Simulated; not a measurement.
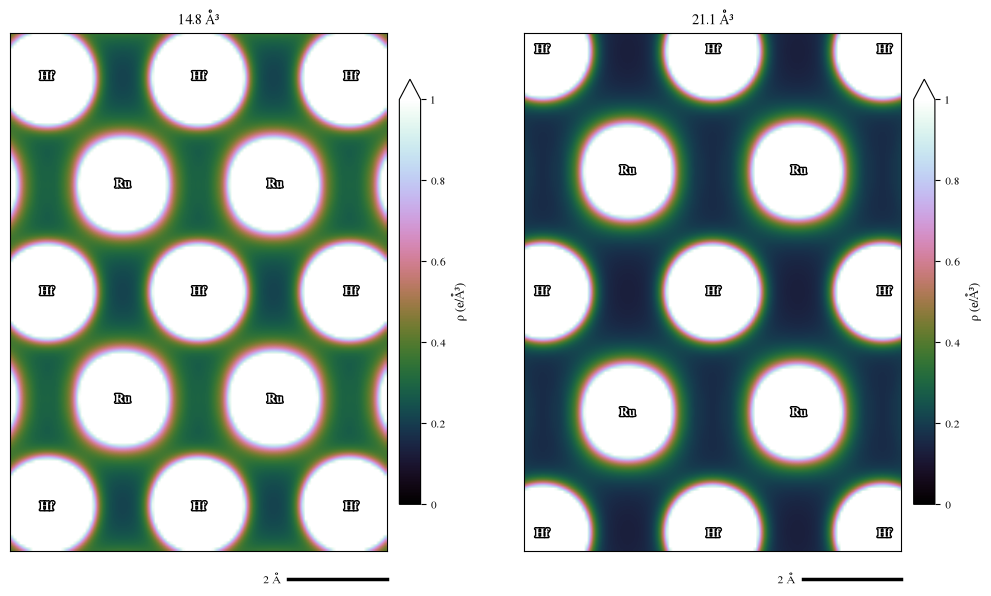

HfRu. The valence electron density of cells scaled evenly to different volumes (given per atom above each panel), on the (110) plane of each (indices in the axes of the cell below), at one length scale and on one colour scale.

Computed without spin polarisation.

The calculation used an electronic-structure code, DFT PBEsol, scalar-relativistic, plane waves, PAW.

Core electrons are frozen (PAW), and the valence fields are smoothed inside the atomic spheres.

The largest cell:

```
Hf Ru
1.0
     3.48300    0.00000    0.00000
     0.00000    3.48300    0.00000
     0.00000    0.00000    3.48300
Hf Ru
1 1
Direct
  0.00000 0.00000 0.00000
  0.50000 0.50000 0.50000
```

| volume (Å³/atom) | Hf–Ru contact in the plane (Å) | ρ at its midpoint (e/Å³) | pressure (GPa) | 
| --- | --- | --- | --- |
| 14.84 | 2.681 | 0.380 | 28.5 | 
| 18.87 | 2.905 | ? | ? | 
| 21.13 | 3.016 | 0.231 | −31.0 | 

> What values belong in the row with question marks?

Over the known rows ln ρ falls by 1.49 per Å of Hf–Ru distance (the line through the two), which gives 0.272 e/Å³ at 2.905 Å; the calculation gives 0.271 e/Å³. For the pressure, a straight line in volume between the neighbouring rows gives −9.6 GPa; the calculation gives −21.4, lower because pressure rises ever faster on compression.

Timing: 3 timed runs behind this (PBEsol single point; inputs of 2 atoms) took 8.2 to 8.3 s of wall time each, on one thread of Arm Neoverse V1. Launch command: `dft run input.yaml --threads 1 --pin off --max-ram 2560MiB --backend cpu --events-out ev --progress --plain --runs-dir out`. The hosts were shared, and the program was a development build.
